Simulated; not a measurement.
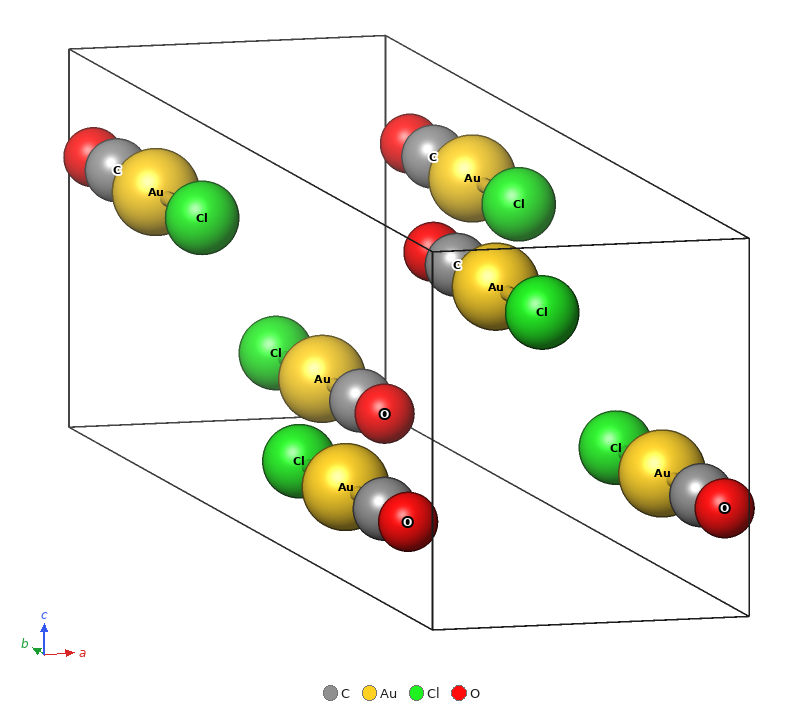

An orthographic ball-and-stick view of the structure, slightly off an axis. The wireframe shows the conventional unit cell. Finite groups of bonded atoms are drawn whole.

Cell dimensions are a = 4.264 Å, b = 17.664 Å, c = 4.968 Å, α = 90.00°, β = 90.00°, γ = 90.00°.

The composition is AuCClO.

Question: State the lattice type.

Answer: Base-centred orthorhombic.

Question: Name the space group.

Answer: Cmcm (No. 63), with C on 4c, Au on 4c, Cl on 4c and O on 4c.

Question: To which atoms is each C bonded?

Answer: One Au and one O in a nearly linear arrangement (about 1.9 Å to Au, 1.1 Å to O).

Question: What are the neighbours of Cl?

Answer: Each Cl has one Au at about 2.3 Å.

Question: Describe the bonded network.

Answer: The bonds build separate AuCClO groups.

Source of the structure: a structure listed in the Materials Project. Earlier steps of the study may have refined or changed the cell and positions. The program was used for an electronic-structure calculation on it.

Run time: the PBEsol single point behind this (8 atoms in its input) took 22 s of wall time on 2 threads of Arm Neoverse V2, with a peak memory of 0.87 GiB. The host was shared with other jobs. The program was a development build.
